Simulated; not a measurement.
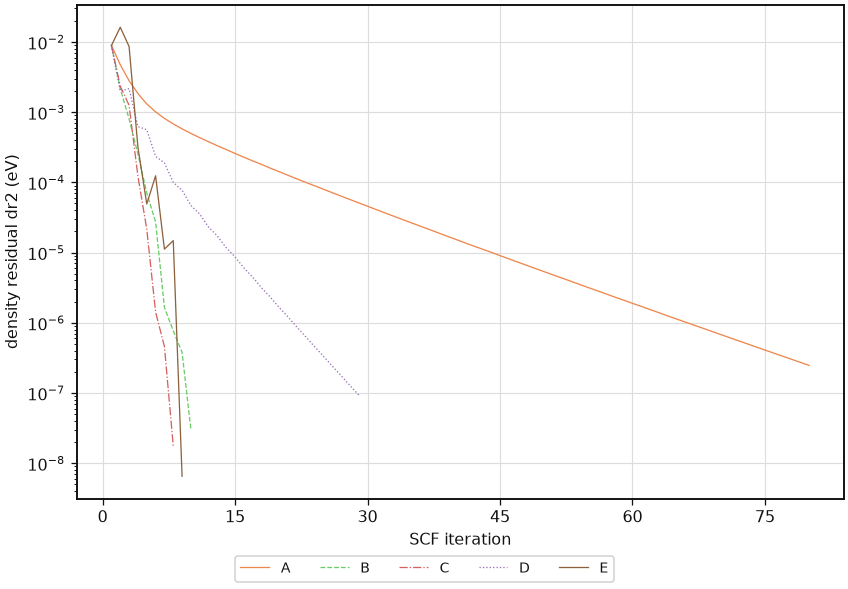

The same cell was run with different SCF settings; each curve is one run.
TlCu₂S₂ (I4/mmm, 5 atoms in the cell); the program, DFT, PBE, PAW, plane waves, scalar-relativistic; cutoff 420 eV, 6×6×8 k-mesh, Fermi–Dirac smearing of 0.03 eV.
All start from atomic densities corrected by a trained network.

A: linear mixing, beta 0.05, no preconditioner
B: Broyden, beta 0.1, history 4, no preconditioner
C: default SCF settings
D: linear mixing, beta 0.4, Kerker
E: Anderson, beta 1.0, backtracking line search

Which runs converged, and in how many iterations?

Answer. Run C converged in 8 iterations. Run E converged in 9 iterations. Run B converged in 10 iterations. Run D converged in 29 iterations. Run A stopped unconverged after 80 (slow but unfinished convergence).

The converged runs agree in energy within 1 meV per atom.

Run times: 5 timed runs behind this (inputs of 5 atoms; 1 unconverged or failed) lasted 10 to 49 s of wall time each (median 13 s), on 2 threads of Arm Neoverse V1. The hosts were shared, so the times are rough. The program was a development build.
